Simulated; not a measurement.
## Ti₃Al: 6 runs along one coordinate

System: Ti₃Al (Pm, 4 atoms in the cell).
Method: DFT LDA, scalar-relativistic, plane waves, PAW, PAW set soft_1, no spin polarisation.

The 6 runs differ only in the geometry, by a shift of atoms along one path in a fixed cell. The shift s is measured from run 4: Ti1 moves along the Cartesian direction (0.00, 1.00, 0.00), and Ti2, Ti3 and Al4 with it in fixed proportion. The structure derives from a Materials Project entry.

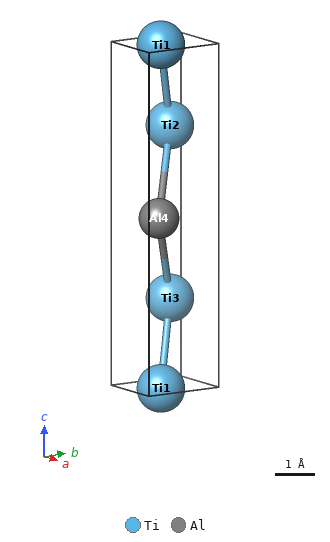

Figure 1. The structure of run 4 (ball-and-stick view of the cell of the calculation, seen slightly off an axis; atoms are numbered from 1 in the order of the input).

## Input of run 4
```yaml
crystal:
  lattice:
    - [2.8609400907, 0.0, 0.0]
    - [-1.4304700453, 2.4776467973, 0.0]
    - [0.0, 0.0, 9.0513401041]
  atoms:
    - { symbol: Ti, position: [0.6010274857, 0.3866096922, 0.0] }
    - { symbol: Ti, position: [0.3560733873, 0.6482095918, 0.751522362] }
    - { symbol: Ti, position: [0.3560733873, 0.6482095918, 0.248477638] }
    - { symbol: Al, position: [0.7024301704, 0.3043057125, 0.5] }
basis:
  ecutwfc: 520.0
kpoints:
  mp_grid: { grid: [15, 15, 6] }
hamiltonian:
  xc: lda
  pseudopotentials: { kind: paw, paw: { folder: soft_1 } }
scf:
  occupations: { method: gaussian, width: 0.15 }
output:
  forces: true
  stress: true
  eigenvalues: true
```

Command:
```bash
dft run input.yaml --threads 2 --pin off --max-ram 4096MiB --backend cpu --events-out ev --progress --plain --runs-dir out
```

Run 3 differs from it as follows:
```diff
-    - { symbol: Ti, position: [0.6010274857, 0.3866096922, 0.0] }
-    - { symbol: Ti, position: [0.3560733873, 0.6482095918, 0.751522362] }
-    - { symbol: Ti, position: [0.3560733873, 0.6482095918, 0.248477638] }
-    - { symbol: Al, position: [0.7024301704, 0.3043057125, 0.5] }
+    - { symbol: Ti, position: [0.5743893062, 0.3333333333, 0.0] }
+    - { symbol: Ti, position: [0.3653019247, 0.6666666667, 0.751522362] }
+    - { symbol: Ti, position: [0.3653019247, 0.6666666667, 0.248477638] }
+    - { symbol: Al, position: [0.7169439808, 0.3333333333, 0.5] }
```

## Results, with one run withheld

| run | shift s of Ti1 (Å) | free energy per atom, from the lowest run given (meV) | pressure (GPa) | force along the path (eV/Å) |
| --- | --- | --- | --- | --- |
| 1 | −0.5280 | 30.54 | −1.35 | 0.746 |
| 2 | −0.2640 | 0.00 | −0.51 | 0.194 |
| 3 | −0.1320 | ? | ? | ? |
| 4 | 0.0000 | 6.24 | −0.76 | −0.362 |
| 5 | 0.1320 | 20.97 | −1.11 | −0.502 |
| 6 | 0.2640 | 37.09 | −1.46 | −0.441 |

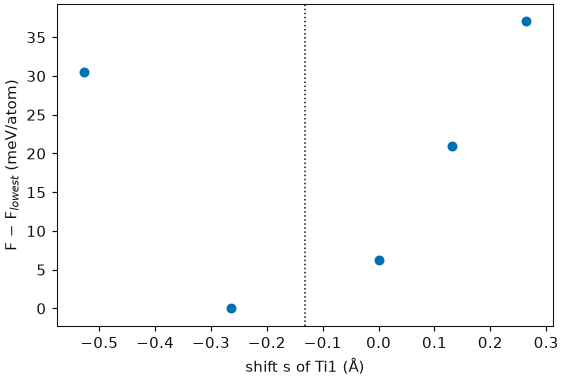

Figure 2. Free energy per atom of the runs given; the dotted line marks run 3.

Fit the runs given and predict run 3.

A cubic polynomial in the coordinate, fitted to the 5 runs given, misses them by at most 0.78 meV per atom. With x = s + 0.0792, it reads F = 1.6982 + 51.732 x + 198.13 x² − 134.96 x³ (meV per atom). At run 3 it gives −0.46 meV per atom, and the run itself gives −1.57. The slope of the fit gives a force −dF/ds of −0.119 eV/Å along the path (summed over the atoms that move), and the printed forces give −0.099 eV/Å. The fit has its minimum at s = −0.1958 Å.

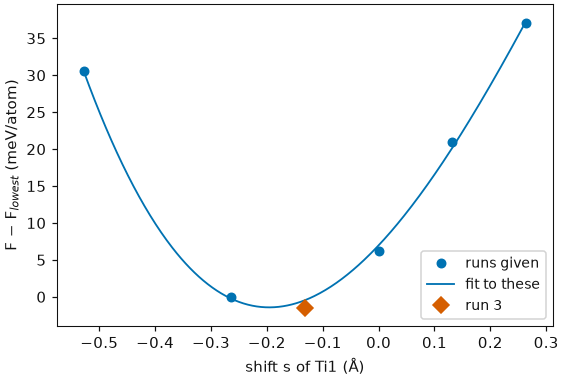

Figure 3. The fit and the withheld run.

## Output, shortened to warnings, some set-up lines, iterations and results (run 3)
```
Warning: [file] the record states the generating functional pbe (its physics header spells it `PBE`), which answers neither for hamiltonian.xc's functional nor for the lda family's — results may be inconsistent (PPs are generated against a specific XC)
Warning: [file] the record states the generating functional pbe (its physics header spells it `PBE`), which answers neither for hamiltonian.xc's functional nor for the lda family's — results may be inconsistent (PPs are generated against a specific XC)
Basis set: ecut = 520 eV, 1737 PW (Γ)
Symmetry: 2 space group operations
k-points: 452 of 1350 (time reversal used)
Initial density: superposition of atomic densities (chi_scale 0.1, normalization cell, long waves kept (reshape's long-wave potential 0.04 eV rms))
[...]
SCF iter   1: F=—  HF=-7865.299495 eV  |F-HF|=—  |Δ(HF+E_count)|=         —  Δρ=5.40e-2  dr2=7.91e0  ethr=3.10e-3  ⟨swp⟩=4.8  Hψ=39991  notcnv=0
SCF iter   2: F=—  HF=-7864.951526 eV  |F-HF|=—  |Δ(HF+E_count)|=   3.48e-1  Δρ=5.88e-2  dr2=1.36e1  ethr=3.10e-3  ⟨swp⟩=2.2  Hψ=23746  notcnv=0  defer=7
SCF iter   3: F=—  HF=-7864.570379 eV  |F-HF|=—  |Δ(HF+E_count)|=   3.81e-1  Δρ=2.51e-2  dr2=2.10e0  ethr=3.10e-3  ⟨swp⟩=3.7  Hψ=23208  notcnv=0  defer=5
SCF iter   4: F=—  HF=-7864.290140 eV  |F-HF|=—  |Δ(HF+E_count)|=   2.80e-1  Δρ=1.28e-2  dr2=2.77e-1  ethr=3.10e-3  ⟨swp⟩=2.6  Hψ=19291  notcnv=0  defer=25
SCF iter   5: F=—  HF=-7864.266380 eV  |F-HF|=—  |Δ(HF+E_count)|=   2.38e-2  Δρ=4.81e-3  dr2=3.22e-2  ethr=7.11e-4  ⟨swp⟩=2.0  Hψ=14316  notcnv=0  defer=20
SCF iter   6: F=—  HF=-7864.262110 eV  |F-HF|=—  |Δ(HF+E_count)|=   4.27e-3  Δρ=1.14e-3  dr2=1.95e-3  ethr=8.26e-5  ⟨swp⟩=1.7  Hψ=11846  notcnv=0  defer=20
SCF iter   7: F=—  HF=-7864.261931 eV  |F-HF|=—  |Δ(HF+E_count)|=   1.79e-4  Δρ=1.55e-4  dr2=1.11e-5  ethr=4.99e-6  ⟨swp⟩=1.6  Hψ=11320  notcnv=0  defer=20
SCF iter   8: F=—  HF=-7864.261926 eV  |F-HF|=—  |Δ(HF+E_count)|=   5.28e-6  Δρ=3.03e-5  dr2=8.07e-7  ethr=2.84e-8  ⟨swp⟩=2.0  Hψ=13895  notcnv=0  defer=20
SCF iter   9: F=-7864.261925 eV  HF=-7864.261925 eV  |F-HF|=3.94e-9  |Δ(HF+E_count)|=   1.87e-7  Δρ=4.15e-6  dr2=5.70e-9  ethr=2.56e-10  ⟨swp⟩=5.7  Hψ=45156  notcnv=0
SCF 1 converged in 9 iterations: F = -7864.261925 eV  dr2 = 5.70e-9
SCF converged after 9 iterations
Free energy (F): -7864.261925 eV
Harris-Foulkes:  -7864.261925 eV  (|F-HF|=3.94e-9)
Internal energy: -7864.213908 eV  (E = F + TS)
E sigma→0 (E₀):  -7864.237917 eV
Entropy (-TS):   -0.048017 eV (-12.004 meV/atom)
Fermi energy:    12.359722 eV
--- Per-component energies (eV) ---
  E_band       = -466.558087
  E_kinetic    = 870.691585
  E_local      = -3662.724170  (includes V_loc(G=0)·N_el)
  E_nonlocal   = 206.600329
  E_hartree    = 1557.774786
  E_xc         = -384.325908
  E_vxc        = -466.597349  (∫ρ·V_xc dr)
  E_paw        = -3427.893709  (= ΣΔE_a)
  E_vpaw       = -530.077203  (= ΣTr[D̂ρ^β])
  E_aug_tail   = -0.000081  (compensation charges beyond the density's cutoff)
  E_ewald      = -3025.370308
  E_core_change = 1.033569  (= ΣΔE_core)
  E_smearing   = -0.048017  (= −TS)
  E_closure    = 0.000000  (closes the sum)
  Σ components = -7864.261925   (vs F -7864.261925, Δ=0.00e0)
--- Forces (eV/Å), atoms counted from 1 ---
  atom   1  Ti     0.38295569    -0.07730192     0.00000000
  atom   2  Ti    -0.14060421     0.05024666     0.00593535
  atom   3  Ti    -0.14060421     0.05024666    -0.00593535
  atom   4  Al    -0.10175296    -0.02319163     0.00000000
  max |Σ_I F_I| component: 5.68e-6 eV/Å
--- Stress (GPa, compression-positive) ---
       -0.334253      -1.564326       0.000000
       -1.564326      -1.011266       0.000000
        0.000000       0.000000      -0.217736
  P = ⅓ Tr σ = -0.5211 GPa (-5.211 kbar)
```

The program warns: the PAW datasets were made with another functional.

Run times: 6 timed runs behind this (LDA single point; inputs of 4 atoms) took 76 to 79 s of wall time each (median 77 s), on 2 threads of Arm Neoverse N1. The hosts were shared, and the program was a development build.
